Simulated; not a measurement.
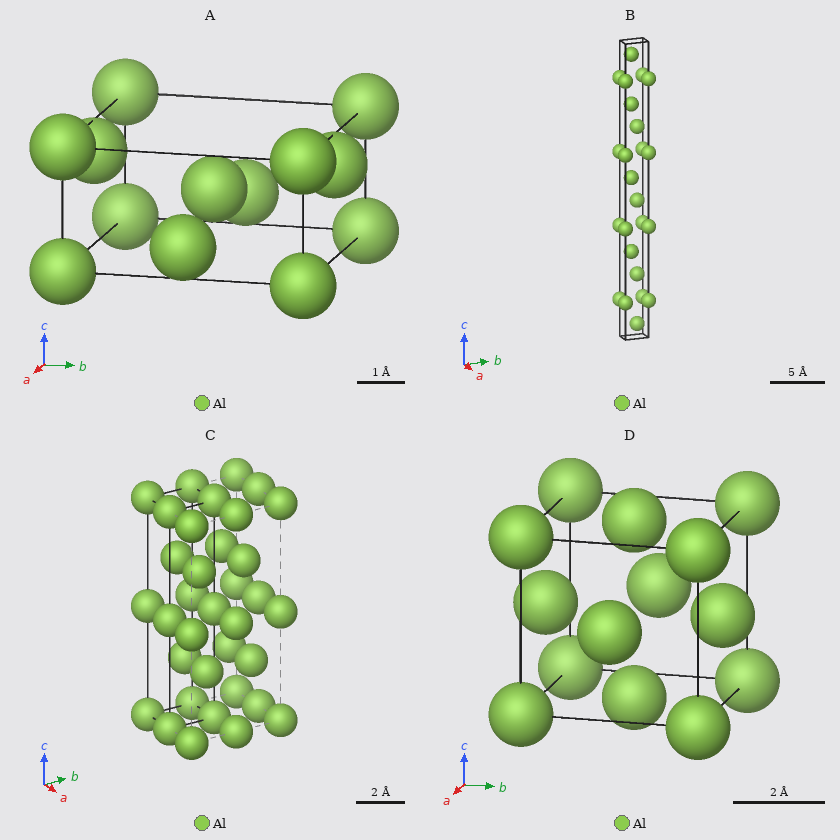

Four structures of Al, each relaxed to rest (conventional cells in solid outline, small ones repeated, each panel with its own scale). Method: DFT PBE, scalar-relativistic, plane waves, PAW, without spin polarisation.

> What are the structures shown?

A: β-tin type, I4_1/amd; B: 12 atoms a cell on a primitive hexagonal lattice, P-3m1; C: double hexagonal close-packed (α-La type), P6_3/mmc; D: face-centred cubic (Cu type), Fm-3m.

> Rank them by energy, lowest first.

D, then B (+12 meV/atom), C (+20 meV/atom) and A (+287 meV/atom), energies at zero smearing.

> Collect the results in a table.

| panel | structure | E − E(lowest) (meV/atom) | volume (Å³/atom) | gap (eV) |
| --- | --- | --- | --- | --- |
| D | Fm-3m | 0 | 16.5 | metal |
| B | P-3m1 | 12 | 16.5 | metal |
| C | P6_3/mmc | 20 | 16.6 | metal |
| A | I4_1/amd | 287 | 19.2 | metal |

Some of these may be structure types tried for this composition rather than known phases, and the most stable form need not be among them. Gaps are taken on the k-mesh, the band path or extra points of each run.

Wall times: PBE cell relaxation (2 runs, 2 to 4 atoms), 42 to 43 s each on one thread; PBE single point (2 runs, 12 to 27 atoms), 7.4 s to 6 min each on 1 to 4 threads. They ran on various AMD EPYC, Arm Neoverse and Intel Xeon processors (where recorded). This isn't a like-for-like benchmark. Some hosts were shared with other jobs. The program was a development build.
